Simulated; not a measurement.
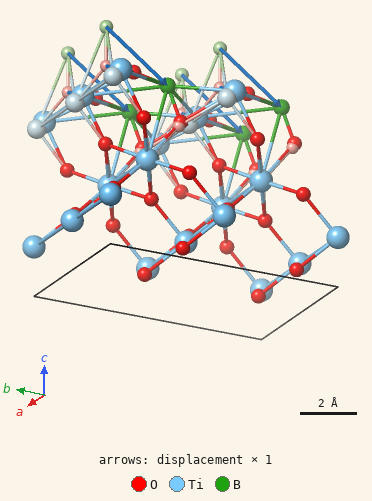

This is a constrained relaxation of a slab of composition Ti$_{3}$BO$_{6}$ (cut from the P4_2/mnm phase). The starting structure is drawn faded, the final one solid; blue arrows show the displacements, at their true length.

A ball-and-stick model of the 2 × 2 repeat of the cell, outlined in the plane, without the vacuum, seen from a free direction.

Case: B put at a top O site. The slab is the (1 0 0) face of TiO2 with B on it. 4 atoms are held fixed.

Computed with an electronic-structure code, DFT PBEsol, scalar-relativistic, plane waves, PAW. (plane-wave cutoff 420 eV; k-point mesh 9 × 6 × 1; occupations gaussian; smearing width 0.05 eV; collinear spin; dipole correction; atoms relaxed in a fixed cell; force threshold 0.03 eV/Å; at most 70 steps)

Atoms of which element are displaced furthest, and by how much?

Boron: up to 3.07 Å, against 1.12 Å for oxygen.

What did the optimiser do to the structure, and how much energy did it gain?

Over 27 accepted moves (29 points after the start) the energy falls by 2.910 eV per cell of the calculation. Largest force component: 6.4 eV/Å at the start, 0.026 eV/Å at the end. The line search rejected the trial steps at points 6, 25 of the run, counted from 0. The atom that moves furthest is the B atom (3.07 Å at 54° to the normal (−c side)). Largest moves by element: B 3.07 Å, O 1.12 Å, Ti 0.44 Å. The cell doesn't change. Near-neighbour distances that change, for instance: B–O 4.395 → 1.392 Å, B–Ti 5.017 → 2.450 Å, B–Ti 5.039 → 3.077 Å, O–Ti 1.869 → 2.150 Å. New bonds form, among them: B–O (4.39 → 1.39 Å), B–Ti (5.02 → 2.45 Å). Bond angles that change, for instance: Ti–O–Ti 106.4° → 91.0°, Ti–O–Ti 92.0° → 82.2°, Ti–O–Ti 131.7° → 136.0°.

Limits of the set-up: the periodic images lie only 2.9 Å apart, so the values are limited by the cell's size.

The PBEsol relaxation behind this (10 atoms in its input) needed 13 min (wall time) on 2 threads of Intel Xeon 6975P-C (Granite Rapids), with a peak memory of 1 GiB. Launch command: `dft run input.yaml --threads 2 --pin off --max-ram 5120MiB --backend cpu --events-out ev --progress --plain --runs-dir out`. The host was shared with other jobs. The program was a development build.
